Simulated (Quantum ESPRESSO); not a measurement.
## Band-structure run of SiC (part 2 of 2)

Continued. System: SiC (P6₃mc, 4 atoms in the cell). Method: Kohn-Sham DFT of a periodic cell, HCTH, PseudoDojo 0.4.1 SR PBE standard, no spin polarisation (Quantum ESPRESSO 7.5); cutoff 1115.67 eV, 10×10×5 k-mesh, fermi-dirac of 0.05 eV. The structure derives from an entry of the Crystallography Open Database.

Geometry of the input (Å; fractional positions):
```
3.0760  0.0000  0.0000
-1.5380  2.6639  0.0000
0.0000  0.0000  5.0480
Si 0.6667  0.3333  0.5000
Si 0.3333  0.6667  0.0000
C  0.6667  0.3333  0.8850
C  0.3333  0.6667  0.3850
```

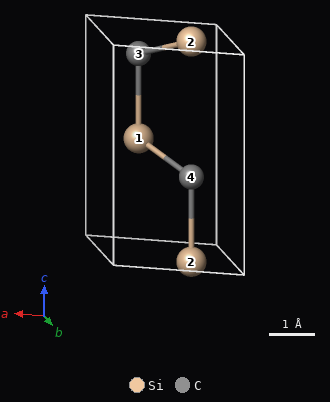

Fig. 1: The structure (ball-and-stick view of the cell of the calculation, seen at an oblique angle; atoms are numbered from 1 in the order of the input).

### Output, continued
```
    -5.1591  -4.2575   4.1814   6.4953   8.5306   8.5306   8.9193   8.9193
    15.2101  16.0185  16.7475  16.7475  17.3719  17.3719

          k = 0.0000 0.1155 0.0000 (  3509 PWs)   bands (ev):

    -5.7467  -2.3495   1.3372   7.2327   7.8579   8.7822   9.2978   9.5652
    14.9646  16.0102  16.3456  16.7230  17.5436  18.3551

          k = 0.0000 0.1155 0.1219 (  3517 PWs)   bands (ev):

    -5.5551  -3.0071   2.3020   7.3658   7.9727   8.2811   8.9746   9.1311
    15.0692  15.9654  16.8286  16.9795  17.2360  17.9249

          k = 0.0000 0.1155 0.2437 (  3528 PWs)   bands (ev):

    -4.9904  -4.0934   4.2711   6.4718   7.7509   8.2918   8.3042   8.7302
    15.4471  15.9858  16.6615  17.1197  17.2045  17.8577

          k = 0.0000 0.2309 0.0000 (  3505 PWs)   bands (ev):

    -5.2384  -1.9267   1.7818   5.4030   7.2741   7.3368   8.9821   9.1434
    14.3384  16.3346  16.6808  17.3561  17.4251  18.9733

          k = 0.0000 0.2309 0.1219 (  3513 PWs)   bands (ev):

    -5.0492  -2.5547   2.6609   5.6073   6.8858   7.4034   8.7708   8.7726
    14.2704  15.9400  16.4805  17.6704  17.8104  18.7782

          k = 0.0000 0.2309 0.2437 (  3508 PWs)   bands (ev):

    -4.4924  -3.6114   4.3479   5.8259   6.3088   7.5435   7.7673   8.2813
    14.4920  15.2699  16.8629  17.7135  18.2810  19.0897

          k = 0.0000 0.3464 0.0000 (  3506 PWs)   bands (ev):

    -4.4210  -1.3222   2.2971   3.7271   5.6529   6.7106   8.3318   8.5967
    13.4459  15.1417  16.8727  17.4940  18.0467  19.4410

          k = 0.0000 0.3464 0.1219 (  3504 PWs)   bands (ev):

    -4.2371  -1.8729   2.6994   4.3149   5.1648   6.8492   8.3543   8.3963
    13.4373  14.6659  16.2567  17.9739  18.3366  19.4064

          k = 0.0000 0.3464 0.2437 (  3487 PWs)   bands (ev):

    -3.6979  -2.8547   3.3809   4.2128   5.9190   7.2418   7.6079   7.8050
    13.5719  14.3822  15.8589  17.2441  19.1256  20.2757

          k = 0.0000 0.4619 0.0000 (  3510 PWs)   bands (ev):

    -3.3847  -0.9306   1.8299   3.7710   4.1373   6.3291   7.2522   8.3065
    12.8353  14.4091  16.7426  17.2337  18.6633  19.9092

          k = 0.0000 0.4619 0.1219 (  3494 PWs)   bands (ev):

    -3.2126  -1.2404   1.6551   3.5010   4.7627   6.4723   7.7056   8.0477
    12.9748  13.7480  16.3248  17.7772  17.8127  19.5895

          k = 0.0000 0.4619 0.2437 (  3493 PWs)   bands (ev):

    -2.7161  -1.9781   1.8731   2.5792   6.4154   6.8795   7.4676   7.7321
    13.0534  13.6657  15.1358  16.0968  19.2882  20.7966

          k = 0.0000-0.5774 0.0000 (  3502 PWs)   bands (ev):

    -2.6516  -1.1859   1.7700   3.2060   4.3808   6.1960   6.5767   8.2011
    12.6194  14.1862  16.6445  17.1155  19.5291  19.7439

          k = 0.0000-0.5774 0.1219 (  3494 PWs)   bands (ev):

    -2.4975  -1.2313   1.3544   2.6307   5.2343   6.3406   7.2049   7.9372
    12.8351  13.4364  16.5449  17.3715  17.7172  19.4435

          k = 0.0000-0.5774 0.2437 (  3472 PWs)   bands (ev):

    -2.0724  -1.5386   1.1717   1.7157   6.7493   6.7521   7.3477   7.7072
    12.9488  13.2989  15.1956  15.3308  19.2695  20.8253

          k = 0.1000 0.1732 0.0000 (  3509 PWs)   bands (ev):

    -5.4065  -2.0638   1.6392   6.0666   7.0737   8.0386   8.9231   9.3082
    15.4478  15.6105  16.5123  17.2143  17.6937  18.1937

          k = 0.1000 0.1732 0.1219 (  3507 PWs)   bands (ev):

    -5.2165  -2.7026   2.5549   6.2422   7.0830   7.6701   8.7169   8.8811
    15.3098  15.5074  16.7526  17.2189  17.8149  18.0173

          k = 0.1000 0.1732 0.2437 (  3515 PWs)   bands (ev):

    -4.6569  -3.7702   4.3759   6.1691   6.7724   7.5490   7.9288   8.2457
    15.3492  15.5876  16.8616  16.9644  18.0869  18.2910

          k = 0.1000 0.2887 0.0000 (  3497 PWs)   bands (ev):

    -4.7418  -1.5416   2.1659   4.4644   5.9869   6.8715   8.3777   8.7222
    14.6333  15.6793  16.8200  17.1645  17.5793  18.9465

          k = 0.1000 0.2887 0.1219 (  3497 PWs)   bands (ev):

    -4.5555  -2.1299   2.8649   4.8021   5.7828   6.7109   8.1038   8.6664
    14.4806  15.6083  16.0732  17.6247  18.0176  19.0625

          k = 0.1000 0.2887 0.2437 (  3506 PWs)   bands (ev):

    -4.0084  -3.1477   3.9968   4.9670   5.9681   6.9291   7.4822   7.7723
    14.5138  15.1580  16.5398  17.5612  18.4794  18.6317

          k = 0.1000 0.4041 0.0000 (  3505 PWs)   bands (ev):

    -3.8009  -0.9840   2.2404   3.6390   4.7660   5.9265   7.7765   7.9287
    13.9491  14.5785  17.0901  17.2678  18.4136  19.9546

          k = 0.1000 0.4041 0.1219 (  3492 PWs)   bands (ev):

    -3.6228  -1.4297   2.2443   4.1931   4.6040   6.0145   7.5927   8.1466
    13.8552  14.5503  16.2172  17.3757  18.5820  19.4994

          k = 0.1000 0.4041 0.2437 (  3487 PWs)   bands (ev):

    -3.1041  -2.3083   2.6273   3.3717   6.0313   6.5564   6.9706   7.8880
    13.7863  14.5516  15.6678  16.9052  18.5445  19.7373

          k = 0.1000 0.5196 0.0000 (  3502 PWs)   bands (ev):

    -2.7786  -1.0146   1.8585   3.5074   4.3063   5.5712   6.7663   7.6801
    13.6200  13.9616  16.8806  17.5029  19.3784  19.8788

          k = 0.1000 0.5196 0.1219 (  3495 PWs)   bands (ev):

    -2.6194  -1.1280   1.5054   2.9535   5.0416   5.8382   7.1961   7.5395
    13.6153  13.8798  16.7326  17.0777  17.7049  20.2744

          k = 0.1000 0.5196 0.2437 (  3488 PWs)   bands (ev):

    -2.1727  -1.5712   1.4473   2.0415   5.8944   6.5973   6.9904   7.9001
    13.3840  14.1133  15.3479  16.0060  18.3312  20.2378

          k = 0.2000 0.3464 0.0000 (  3500 PWs)   bands (ev):

    -3.9463  -1.0302   2.4836   3.9113   4.6288   5.8769   7.4046   8.0172
    14.3685  15.9257  16.9776  16.9835  18.0932  19.2577

          k = 0.2000 0.3464 0.1219 (  3496 PWs)   bands (ev):

    -3.7665  -1.5150   2.6386   4.5124   4.6771   5.5769   7.0844   8.3091
    14.7278  15.2717  16.3003  17.2200  18.7568  19.1000

          k = 0.2000 0.3464 0.2437 (  3502 PWs)   bands (ev):

    -3.2416  -2.4304   3.1208   3.8575   5.7257   6.1231   6.5985   7.9194
    14.6437  14.9899  16.7419  17.5353  18.0986  18.7394

          k = 0.2000 0.4619 0.0000 (  3495 PWs)   bands (ev):

    -2.9401  -0.8049   2.2482   3.7118   4.3784   4.7578   6.7396   7.0799
    13.4052  15.8223  17.4209  18.2014  18.6552  19.8140

          k = 0.2000 0.4619 0.1219 (  3497 PWs)   bands (ev):

    -2.7754  -1.0280   1.9796   3.4590   4.5110   5.3381   6.3709   7.6648
    13.8802  15.7140  16.1435  17.6762  18.8270  19.3781

          k = 0.2000 0.4619 0.2437 (  3502 PWs)   bands (ev):

    -2.3063  -1.6353   2.0563   2.6718   4.8697   5.5591   6.9652   8.0119
    14.2382  14.8881  16.3883  16.6910  18.3903  19.1847

          k = 0.2000 0.5774 0.0000 (  3496 PWs)   bands (ev):

    -2.2030  -1.1203   2.2729   3.4341   4.0177   5.0553   6.4032   6.5278
    13.0519  15.6808  17.6843  18.4513  19.3964  19.6092

          k = 0.2000 0.5774 0.1219 (  3489 PWs)   bands (ev):

    -2.0633  -1.1247   1.8591   2.8470   4.1232   5.9152   6.0986   7.1469
    13.5444  15.7852  16.3878  17.2967  18.6403  20.3141

          k = 0.2000 0.5774 0.2437 (  3494 PWs)   bands (ev):

    -1.6937  -1.2890   1.5552   1.9753   4.5848   5.3162   7.3326   7.9322
    13.9999  14.9783  16.1032  16.2663  18.2844  19.2712

          k = 0.3000 0.5196 0.0000 (  3510 PWs)   bands (ev):

    -1.9903  -1.1048   2.7897   3.0225   3.7499   5.2387   5.8526   6.2719
    12.6139  17.5556  18.1361  18.5591  19.1570  19.2781

          k = 0.3000 0.5196 0.1219 (  3499 PWs)   bands (ev):

    -1.8597  -1.0935   2.2712   2.8714   3.4671   5.4331   6.1228   7.0153
    13.3421  16.3478  17.1467  17.5150  19.2397  20.1611

          k = 0.3000 0.5196 0.2437 (  3504 PWs)   bands (ev):

    -1.5249  -1.1937   1.8380   2.1437   3.8639   4.6170   7.4905   7.9162
    14.7526  14.8041  15.6322  16.9008  19.5008  19.9026

     the Fermi energy is    10.9214 ev

!    total energy              =     -41.25246347 Ry
     estimated scf accuracy    <          9.2E-11 Ry
     smearing contrib. (-TS)   =      -0.00000000 Ry
     internal energy E=F+TS    =     -41.25246347 Ry

     The total energy is F=E-TS. E is the sum of the following terms:
     one-electron contribution =      10.97080206 Ry
     hartree contribution      =       4.94153825 Ry
     xc contribution           =     -15.37561457 Ry
     ewald contribution        =     -41.78918921 Ry

     convergence has been achieved in   9 iterations

     Forces acting on atoms (cartesian axes, Ry/au):

     atom    1 type  1   force =    -0.00000000    0.00000000    0.02896759
     atom    2 type  1   force =     0.00000000    0.00000000    0.02896759
     atom    3 type  2   force =    -0.00000000   -0.00000000   -0.02896759
     atom    4 type  2   force =    -0.00000000   -0.00000000   -0.02896759

     Total force =     0.057935     Total SCF correction =     0.000000

     Computing stress (Cartesian axis) and pressure

          total   stress  (Ry/bohr**3)                   (kbar)     P=       15.86
   0.00020014  -0.00000000  -0.00000000           29.44       -0.00       -0.00
  -0.00000000   0.00020014  -0.00000000           -0.00       29.44       -0.00
   0.00000000   0.00000000  -0.00007678            0.00        0.00      -11.29

=------------------------------------------------------------------------------=
   JOB DONE.
=------------------------------------------------------------------------------=
```

### File pp_density.out
```
This program is part of the open-source Quantum ESPRESSO suite
     for quantum simulation of materials; please cite
         "P. Giannozzi et al., J. Phys.:Condens. Matter 21 395502 (2009);
         "P. Giannozzi et al., J. Phys.:Condens. Matter 29 465901 (2017);
         "P. Giannozzi et al., J. Chem. Phys. 152 154105 (2020);
          URL
     in publications or presentations arising from this work. More details at

     ./tmp/pwscf.save/

     WARNING: libxc functional with ID  162 depends
      on external parameters: check the user_guide of
      QE if you need to modify them or to check their
      default values.

     IMPORTANT: XC functional enforced from input :
     Exchange-correlation= XC-000I-000I-000I-162L-000I-000I
                           (   0   0   0 162   0   0   0)
     Any further DFT definition will be discarded
     Please, verify this is what you really want

     G-vector sticks info
     --------------------
     sticks:   dense  smooth     PW     G-vecs:    dense   smooth      PW
     Sum         757     757    223                27991    27991    4343

     Using Slab Decomposition

     Calling punch_plot, plot_num =   0
     Writing data to file  density.dat
     Reading data from file  density.dat

     Writing data to be plotted to file density.cube
     Plot Type: 3D                     Output format: Gaussian cube

=------------------------------------------------------------------------------=
   JOB DONE.
=------------------------------------------------------------------------------=
```

### File pp_potential.out
```
This program is part of the open-source Quantum ESPRESSO suite
     for quantum simulation of materials; please cite
         "P. Giannozzi et al., J. Phys.:Condens. Matter 21 395502 (2009);
         "P. Giannozzi et al., J. Phys.:Condens. Matter 29 465901 (2017);
         "P. Giannozzi et al., J. Chem. Phys. 152 154105 (2020);
          URL
     in publications or presentations arising from this work. More details at

     ./tmp/pwscf.save/

     WARNING: libxc functional with ID  162 depends
      on external parameters: check the user_guide of
      QE if you need to modify them or to check their
      default values.

     IMPORTANT: XC functional enforced from input :
     Exchange-correlation= XC-000I-000I-000I-162L-000I-000I
                           (   0   0   0 162   0   0   0)
     Any further DFT definition will be discarded
     Please, verify this is what you really want

     G-vector sticks info
     --------------------
     sticks:   dense  smooth     PW     G-vecs:    dense   smooth      PW
     Sum         757     757    223                27991    27991    4343

     Using Slab Decomposition

     Calling punch_plot, plot_num =  11
     Writing data to file  potential.dat
     Reading data from file  potential.dat

     Writing data to be plotted to file potential.cube
     Plot Type: 3D                     Output format: Gaussian cube

=------------------------------------------------------------------------------=
   JOB DONE.
=------------------------------------------------------------------------------=
```

### File pp_elf.out
```
This program is part of the open-source Quantum ESPRESSO suite
     for quantum simulation of materials; please cite
         "P. Giannozzi et al., J. Phys.:Condens. Matter 21 395502 (2009);
         "P. Giannozzi et al., J. Phys.:Condens. Matter 29 465901 (2017);
         "P. Giannozzi et al., J. Chem. Phys. 152 154105 (2020);
          URL
     in publications or presentations arising from this work. More details at

     ./tmp/pwscf.save/

     WARNING: libxc functional with ID  162 depends
      on external parameters: check the user_guide of
      QE if you need to modify them or to check their
      default values.

     IMPORTANT: XC functional enforced from input :
     Exchange-correlation= XC-000I-000I-000I-162L-000I-000I
                           (   0   0   0 162   0   0   0)
     Any further DFT definition will be discarded
     Please, verify this is what you really want

     G-vector sticks info
     --------------------
     sticks:   dense  smooth     PW     G-vecs:    dense   smooth      PW
     Sum         757     757    223                27991    27991    4343

     Using Slab Decomposition

     Calling punch_plot, plot_num =   8
     Message from routine do_elf_kin:
     elf/kin + US not fully implemented
     Writing data to file  elf.dat
     Reading data from file  elf.dat

     Writing data to be plotted to file elf.cube
     Plot Type: 3D                     Output format: Gaussian cube

=------------------------------------------------------------------------------=
   JOB DONE.
=------------------------------------------------------------------------------=
```

### Results in brief

| quantity | value |
| --- | --- |
| outcome | converged |
| space group (tolerance 0.01 Å) | P6₃mc (186) |
| electrons treated | 16 |
| free energy | −561.2684 eV |
| Fermi energy | 10.921 eV |
| gap on the k-point mesh | 2.93 eV |
| gap on the band path | 2.78 eV |
| pressure | 1.59 GPa |
| largest force (length of the vector) | 0.745 eV/Å |
| hardware | 1 thread of Arm Neoverse V1, 24 GiB of memory available, shared host |
| wall time | 82 s |
| peak memory | 0.1 GiB |

### Notes

The record of the run, not the program, notes: potentials made for another functional. Points of doubt noted for this run: potentials made for another functional.
